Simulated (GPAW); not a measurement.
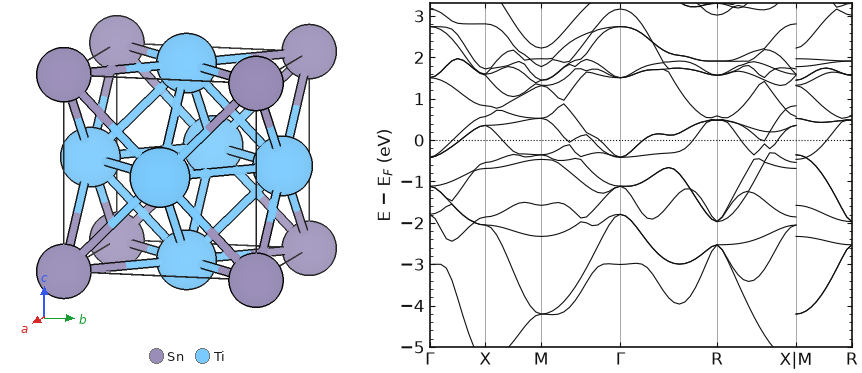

What does this figure show?

Band structure of Ti$_{3}$Sn, space group Pm-3m (No. 221), 4 atoms in the cell (cubic a = 4.157 Å), beside the structure. GPAW 26.7.0; PBEsol, PAW data sets generated in the run's folder for this functional, no spin polarisation, no spin-orbit coupling, 7×7×7 k mesh, 600 eV cutoff, Fermi-Dirac smearing of 0.05 eV. Energies are counted from the Fermi level.

A metal: bands cross the Fermi level along this path. At R the nearest levels lie 1.97 eV below and 0.48 eV above the Fermi level.

Spin-orbit coupling is left out, which matters for Sn. The cell is at −4 GPa in this functional. Most measured crystals of this composition in the Crystallography Open Database have another space group (No. 194). Bands are joined in order of energy, so crossings between the computed points show as kinks or gaps.

Cost: the PBEsol band structure behind this (4 atoms in its input) took 2.6 min (wall time) on one thread of Arm Neoverse V1. The host was shared with other jobs.
